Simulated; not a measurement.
# Al₄Ga₄P₈O: geometry relaxation (part 1 of 4)

Al₄Ga₄P₈O (defect cell, 17 atoms in the cell), computed with DFT PBE, scalar-relativistic, plane waves, PAW, no spin polarisation.

The structure derives from a Materials Project entry. It belongs to a series of runs on one base structure; here: O interstitial, charge +0, atoms relaxed.

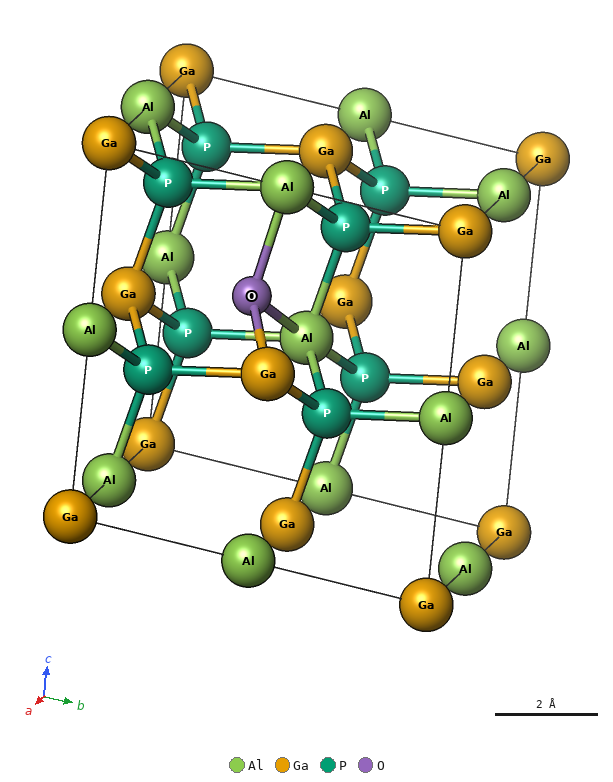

Fig. 1: The structure as given in the input (ball-and-stick view of the cell of the calculation, seen slightly off an axis). An atom can appear more than once, as a periodic image.

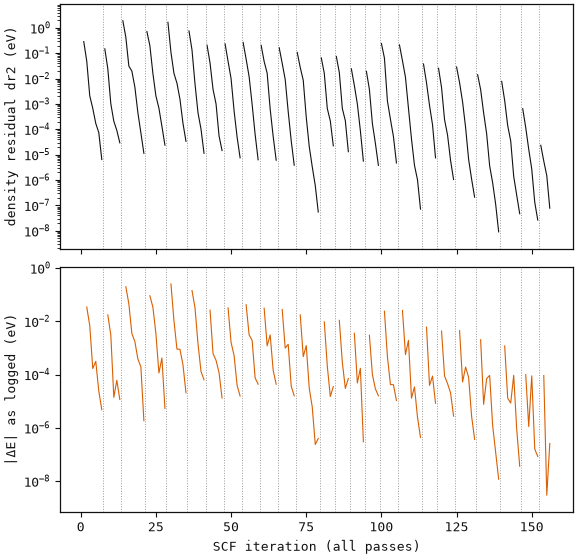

Fig. 2: Convergence of the self-consistent field: density residual dr2 and size of the energy change against the SCF iteration. The dotted lines part the SCF passes of the relaxation: geometry steps, rejected trials and re-solves on a re-selected basis. The 25 passes take 4 to 8 iterations each, 156 in all.

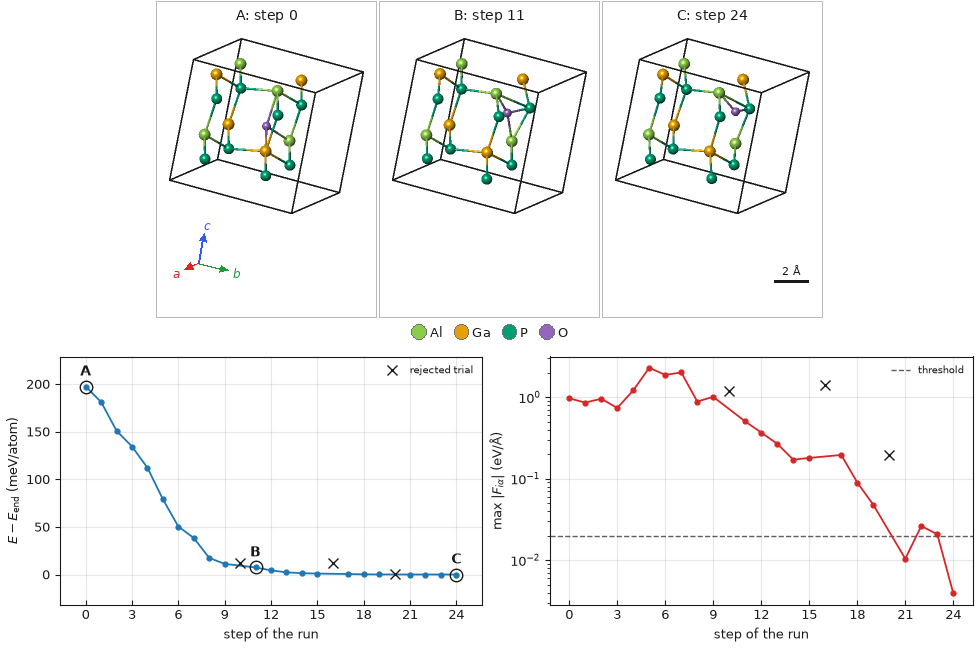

Fig. 3: Frames of the relaxation (ball-and-stick view of the cell of the calculation (origin shifted), seen slightly off an axis) above the curves, on which the letters mark them (the first geometry is step 0 here and step 1 in the log).

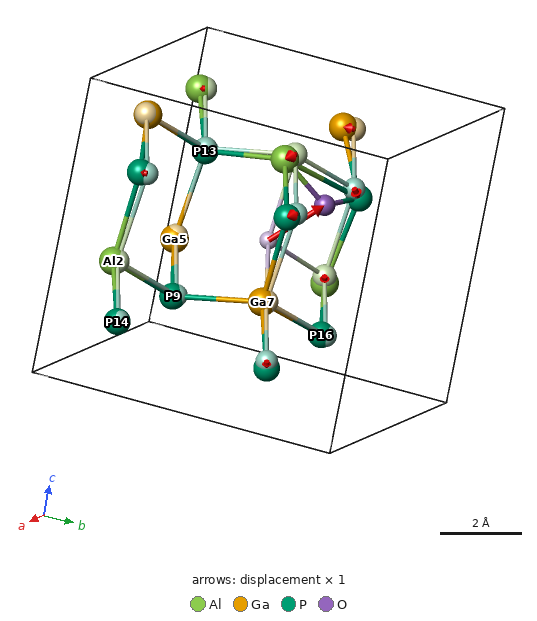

Fig. 4: Start (faint) and end (solid) with the displacements as red arrows, at true length (ball-and-stick view of the cell of the calculation (origin shifted), seen slightly off an axis). The largest move is that of O17, 1.64 Å. Largest moves by element: O 1.64 Å, Al 0.43 Å, P 0.39 Å, Ga 0.31 Å. The cell stays as it was. Among the contacts that change: P12–O17 2.703 → 1.619 Å, Ga7–O17 2.339 → 3.330 Å, Al3–P12 2.381 → 3.038 Å, Al3–O17 2.299 → 1.729 Å. New bonds form: P12–O17 (2.70 → 1.62 Å). Among the angles that change: P11–Al3–O17 177.7° → 113.7°, P12–Al3–O17 70.5° → 24.0°, P13–Al3–O17 72.5° → 105.7°. The energy falls by 197 meV per atom in 24 geometry steps. The largest force component goes from 0.97 to 0.0039 eV/Å. The line search rejected the trial steps at points 10, 16, 20 (counted from 0) and went back. (Atoms are counted from 1 in the order of the input.)

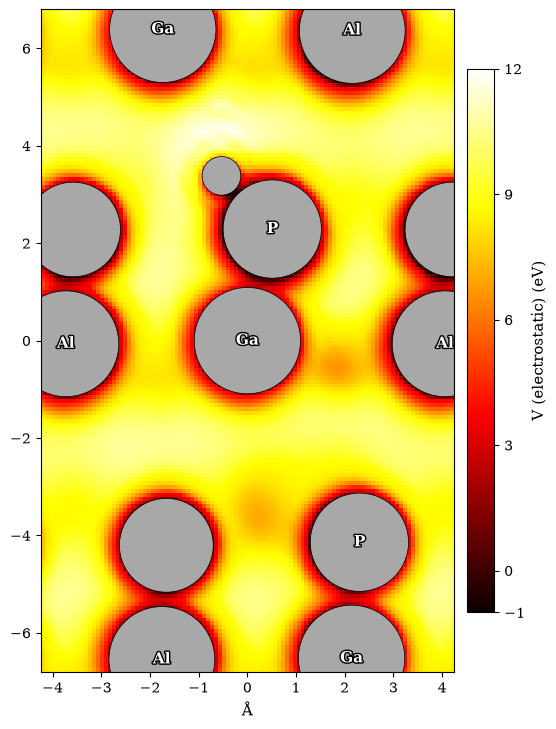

Fig. 5: Electrostatic potential (local pseudopotential plus Hartree) felt by an electron on the (101) plane of the calculation cell. Grey discs, where drawn, cover atomic cores. The section cuts through Al, Ga and P sites. Outside the cores the potential energy rises away from the atoms and is highest about 1.2 Å from the nearest atoms; outside the discs it spans about 12 eV, and its zero is arbitrary. The fields are those of the smooth PAW valence density.

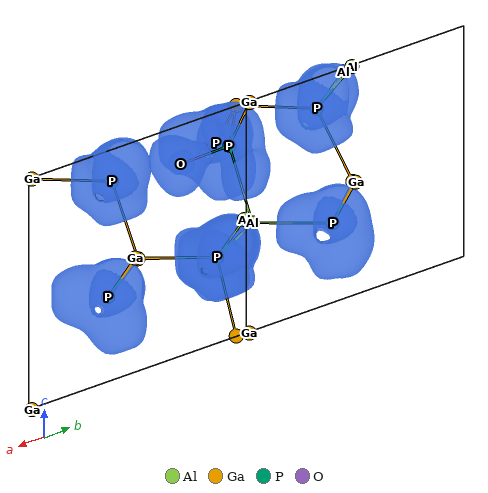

Fig. 6: Isosurface of the electron localisation function at 0.7 (blue), seen along [110]. Core shells and regions of very low density are left out. Sticks mark near contacts. The outline is the calculation cell. Along the contacts the grid gives the following. Al–O (1.73 Å): the ELF is about 0.80 at the midpoint.

The input and output of the run follow.

## The input
```yaml
crystal:
  lattice:
    - [3.896075143, -3.896075143, 5.5019999376]
    - [-3.896075143, -3.896075143, -5.5019999376]
    - [3.896075143, 3.896075143, -5.5019999376]
  atoms:
    - { symbol: Al, position: [0.5, 1.0, 0.0] }
    - { symbol: Al, position: [0.0, 1.0, 0.5] }
    - { symbol: Al, position: [0.0, 0.5, 0.0] }
    - { symbol: Al, position: [0.5, 0.5, 0.5] }
    - { symbol: Ga, position: [0.5, 0.0, 0.5] }
    - { symbol: Ga, position: [0.0, 0.0, 0.0] }
    - { symbol: Ga, position: [0.0, 0.5, 0.5] }
    - { symbol: Ga, position: [0.5, 0.5, 0.0] }
    - { symbol: P, position: [0.75, 0.1244217226, 0.3744217226] }
    - { symbol: P, position: [0.25, 0.1244217226, 0.8744217226] }
    - { symbol: P, position: [0.25, 0.6244217226, 0.3744217226] }
    - { symbol: P, position: [0.75, 0.6244217226, 0.8744217226] }
    - { symbol: P, position: [0.75, 0.1255782774, 0.8755782774] }
    - { symbol: P, position: [0.25, 0.1255782774, 0.3755782774] }
    - { symbol: P, position: [0.25, 0.6255782774, 0.8755782774] }
    - { symbol: P, position: [0.75, 0.6255782774, 0.3755782774] }
    - { symbol: O, position: [0.7713938762, 0.3906687837, 0.6387107242] }
basis:
  ecutwfc: 420
  xc_grid: 2
kpoints:
  mp_grid: { grid: [3, 3, 3], shift: [0.0, 0.0, 0.0] }
hamiltonian:
  xc: pbe
scf:
  occupations: { method: gaussian, width: 0.02 }
output:
  forces: true
  stress: false
  eigenvalues: true
  write_density: true
  write_potential: true
  elf: true
  volumetric_format: npy
relax:
  adjacent_minimum: "off"
  f_tol: 0.02
  max_steps: 60
```

Launched with:
```bash
dft run input.yaml --threads 4 --pin off --max-ram 10240MiB --backend cpu --events-out ev --progress --plain --runs-dir out
```

## Output
```
Engine: dft, x86_64-unknown-linux-gnu
Pseudopotentials: kind: paw
Pseudopotential: Al, paw, valence charge 3, recommended cutoff 420 eV (normal), Al.paw
Pseudopotential: Ga, paw, valence charge 13, recommended cutoff 420 eV (normal), Ga.paw
Pseudopotential: P, paw, valence charge 5, recommended cutoff 420 eV (normal), P.paw
Pseudopotential: O, paw, valence charge 6, recommended cutoff 420 eV (normal), O.paw
Functional definition: PBE
  parameter kappa = 0.804
  parameter beta = 0.06672455060314922
  exchange = pbe_x(kappa = kappa, mu = beta*pi^2/3)
  correlation = pbe_c(beta = beta)
Crystal: 17 atoms, lattice volume = 334.068 Å³
Basis set: ecut = 420 eV, 6463 PW (Γ), exchange–correlation on 108×108×108 points (8 copies of the dense FFT grid, shifted against one another)
Bands: 72, of which v1, the nominal top of the filled ones, is band 55 counted from 1 (54 counted from 0)
Symmetry: 1 space group operations
Space group: P1 (ITA 1), of the structure as read, at distance tolerance 6.9e-5 Å
k-points: 14 of 27 (time reversal used)
Non-local potential: Al, projectors of the file, l = 0: 2, l = 1: 2, l = 2: 1
Non-local potential: Ga, projectors of the file, l = 0: 2, l = 1: 2, l = 2: 3, l = 3: 1
Non-local potential: P, projectors of the file, l = 0: 2, l = 1: 2, l = 2: 2
Non-local potential: O, projectors of the file, l = 0: 2, l = 1: 2, l = 2: 1
PAW form: soft (Blöchl's): semilocal exchange-correlation on the pseudo side does not see the compensation charge
PAW one-centre angular grid: Al, 110 points (default); XC on 64 Gauss nodes
PAW one-centre angular grid: Ga, 590 points (default); XC on 64 Gauss nodes
PAW one-centre angular grid: P, 110 points (default); XC on 64 Gauss nodes
PAW one-centre angular grid: O, 110 points (default); XC on 64 Gauss nodes
Initial density: superposition of atomic densities (neutral atoms: chi_scale 0, normalization atom), corrected by the library's trained network
Initial wavefunctions: pseudopotential atomic-orbital guess
Functional: x = pbe(κ = 0.804, μ = 0.2195149727645171), c = pbe(β = 0.06672455060314922)
SCF iter   1: F=—  HF=-23899.168278 eV  |F-HF|=—  |Δ(HF+E_count)|=         —  Δρ=6.79e-3  dr2=2.87e-1  ethr=1.77e-3  ⟨swp⟩=8.5  Hψ=4870  notcnv=0  defer=56
preconditioner: auto → Resta (q_TF=auto, 2.267 Å⁻¹)  ε∞=4.1  [insulator: Δε(μ)=0.060 eV  Ē_g=12.011 eV  σ=0.020 eV  W_gap=0.84  n_scr=58 (ndim 8)  ℏωp=21.3 eV  f_vac=0.000  D(μ)=8.90/eV (n_scr^D=58)  ε∞_Penn≈4.1]
SCF iter   2: F=—  HF=-23899.134065 eV  |F-HF|=—  |Δ(HF+E_count)|=   3.42e-2  Δρ=2.46e-3  dr2=4.82e-2  ethr=2.61e-4  ⟨swp⟩=2.0  Hψ=1235  notcnv=0  defer=141
preconditioner: auto → Kerker (q_TF=auto, 2.267 Å⁻¹)  [metal: Δε(μ)=0.009 eV  Ē_g=12.011 eV  σ=0.020 eV  W_gap=0.25  n_scr=58 (ndim 8)  ℏωp=21.3 eV  f_vac=0.000  D(μ)=14.48/eV (n_scr^D=136)]
SCF iter   3: F=—  HF=-23899.127324 eV  |F-HF|=—  |Δ(HF+E_count)|=   6.74e-3  Δρ=7.24e-4  dr2=2.07e-3  ethr=4.38e-5  ⟨swp⟩=2.6  Hψ=1243  notcnv=0  defer=146
SCF iter   4: F=—  HF=-23899.127491 eV  |F-HF|=—  |Δ(HF+E_count)|=   1.67e-4  Δρ=3.96e-4  dr2=6.68e-4  ethr=1.88e-6  ⟨swp⟩=2.6  Hψ=1675  notcnv=0  defer=146
SCF iter   5: F=—  HF=-23899.127179 eV  |F-HF|=—  |Δ(HF+E_count)|=   3.12e-4  Δρ=1.78e-4  dr2=1.70e-4  ethr=6.08e-7  ⟨swp⟩=2.2  Hψ=1615  notcnv=0  defer=146
SCF iter   6: F=—  HF=-23899.127203 eV  |F-HF|=—  |Δ(HF+E_count)|=   2.39e-5  Δρ=1.31e-4  dr2=7.40e-5  ethr=1.55e-7  ⟨swp⟩=2.0  Hψ=1652  notcnv=0  defer=146
SCF iter   7: F=-23899.127194 eV  HF=-23899.127198 eV  |F-HF|=4.39e-6  |Δ(HF+E_count)|=   4.75e-6  Δρ=3.52e-5  dr2=6.41e-6  ethr=9.09e-9  ⟨swp⟩=19.1  Hψ=9630  notcnv=0
SCF 1 converged in 7 iterations: F = -23899.127194 eV  dr2 = 6.41e-6
  greatest PAW one-centre occupation: 0.995 electrons in one spin orbital (limit 2), on the Ga atom at site 6 (counted from 0), in its partial waves of l = 2
relax step   1: F+E_penalty+E_count = -23899.12719357 eV  Δ(F+E_penalty+E_count) = +0.000e0 eV  max|allowed force component| = 9.688e-1 eV/Å  Δτ_max = 0.0000 Å  (7 SCF iters, dr2 threshold 1.00e-5 eV, accepted)
Initial density: handed on by an earlier stage of this run
Initial wavefunctions: those handed on with the density
iter 1 solved again at ethr=1.32e-4 eV; its pass at ethr=3.10e-3 eV (dr2=1.45e-1 eV) is discarded
SCF iter   1: F=—  HF=-23899.424325 eV  |F-HF|=—  |Δ(HF+E_count)|=         —  Δρ=5.86e-3  dr2=1.48e-1  ethr=1.32e-4  ⟨swp⟩=2.0  Hψ=3182  notcnv=0  defer=146
preconditioner: auto → Resta (q_TF=auto, 2.267 Å⁻¹)  ε∞=4.1  [insulator: Δε(μ)=0.021 eV  Ē_g=12.054 eV  σ=0.020 eV  W_gap=0.52  n_scr=58 (ndim 8)  ℏωp=21.3 eV  f_vac=0.000  D(μ)=17.35/eV (n_scr^D=168)  ε∞_Penn≈4.1]
SCF iter   2: F=—  HF=-23899.406905 eV  |F-HF|=—  |Δ(HF+E_count)|=   1.74e-2  Δρ=2.39e-3  dr2=2.45e-2  ethr=1.32e-4  ⟨swp⟩=1.9  Hψ=931  notcnv=0  defer=146
preconditioner: auto → Kerker (q_TF=auto, 2.267 Å⁻¹)  [metal: Δε(μ)=0.013 eV  Ē_g=12.055 eV  σ=0.020 eV  W_gap=0.36  n_scr=58 (ndim 8)  ℏωp=21.3 eV  f_vac=0.000  D(μ)=18.33/eV (n_scr^D=168)]
SCF iter   3: F=—  HF=-23899.403878 eV  |F-HF|=—  |Δ(HF+E_count)|=   3.03e-3  Δρ=4.84e-4  dr2=1.02e-3  ethr=2.22e-5  ⟨swp⟩=2.6  Hψ=1246  notcnv=0  defer=146
SCF iter   4: F=—  HF=-23899.403892 eV  |F-HF|=—  |Δ(HF+E_count)|=   1.39e-5  Δρ=2.31e-4  dr2=2.07e-4  ethr=9.27e-7  ⟨swp⟩=2.0  Hψ=1667  notcnv=0  defer=146
SCF iter   5: F=—  HF=-23899.403832 eV  |F-HF|=—  |Δ(HF+E_count)|=   6.08e-5  Δρ=9.31e-5  dr2=9.03e-5  ethr=1.88e-7  ⟨swp⟩=2.3  Hψ=1702  notcnv=0  defer=146
SCF iter   6: F=-23899.403804 eV  HF=-23899.403820 eV  |F-HF|=1.59e-5  |Δ(HF+E_count)|=   1.15e-5  Δρ=5.74e-5  dr2=2.92e-5  ethr=5.33e-8  ⟨swp⟩=22.6  Hψ=11088  notcnv=0
SCF 2 converged in 6 iterations: F = -23899.403804 eV  dr2 = 2.92e-5
relax step   2: F+E_penalty+E_count = -23899.40380414 eV  Δ(F+E_penalty+E_count) = -2.766e-1 eV  max|allowed force component| = 8.615e-1 eV/Å  Δτ_max = 0.0719 Å  (6 SCF iters, dr2 threshold 5.87e-5 eV, accepted)
[... from here on the SCF iterations and repeated set-up lines of each step are left out, up to the last step ...]
SCF 3 converged in 8 iterations: F = -23899.917459 eV  dr2 = 1.13e-5
relax step   3: F+E_penalty+E_count = -23899.91745855 eV  Δ(F+E_penalty+E_count) = -5.137e-1 eV  max|allowed force component| = 9.579e-1 eV/Å  Δτ_max = 0.1980 Å  (8 SCF iters, dr2 threshold 4.64e-5 eV, accepted)
SCF 4 converged in 7 iterations: F = -23900.197999 eV  dr2 = 2.36e-5
relax step   4: F+E_penalty+E_count = -23900.19799860 eV  Δ(F+E_penalty+E_count) = -2.805e-1 eV  max|allowed force component| = 7.385e-1 eV/Å  Δτ_max = 0.1935 Å  (7 SCF iters, dr2 threshold 1.00e-4 eV, accepted)
SCF 5 converged in 7 iterations: F = -23900.577783 eV  dr2 = 3.35e-5
relax step   5: F+E_penalty+E_count = -23900.57778325 eV  Δ(F+E_penalty+E_count) = -3.798e-1 eV  max|allowed force component| = 1.214e0 eV/Å  Δτ_max = 0.2000 Å  (7 SCF iters, dr2 threshold 1.00e-4 eV, accepted)
SCF 6 converged in 6 iterations: F = -23901.139727 eV  dr2 = 1.13e-5
relax step   6: F+E_penalty+E_count = -23901.13972724 eV  Δ(F+E_penalty+E_count) = -5.619e-1 eV  max|allowed force component| = 2.301e0 eV/Å  Δτ_max = 0.1999 Å  (6 SCF iters, dr2 threshold 1.00e-4 eV, accepted)
SCF 7 converged in 6 iterations: F = -23901.626050 eV  dr2 = 1.45e-5
relax step   7: F+E_penalty+E_count = -23901.62604988 eV  Δ(F+E_penalty+E_count) = -4.863e-1 eV  max|allowed force component| = 1.879e0 eV/Å  Δτ_max = 0.1947 Å  (6 SCF iters, dr2 threshold 1.00e-4 eV, accepted)
SCF 8 converged in 6 iterations: F = -23901.830419 eV  dr2 = 7.53e-6
relax step   8: F+E_penalty+E_count = -23901.83041925 eV  Δ(F+E_penalty+E_count) = -2.044e-1 eV  max|allowed force component| = 2.018e0 eV/Å  Δτ_max = 0.1949 Å  (6 SCF iters, dr2 threshold 1.00e-4 eV, accepted)
SCF 9 converged in 6 iterations: F = -23902.185879 eV  dr2 = 6.27e-6
```

A run of the PBE relaxation behind this (17 atoms in its input) took 7.6 min of wall time on 4 threads of AMD EPYC 7R43 (Zen 3), with a peak memory of 1.3 GiB. The host was shared, and the program was a development build.
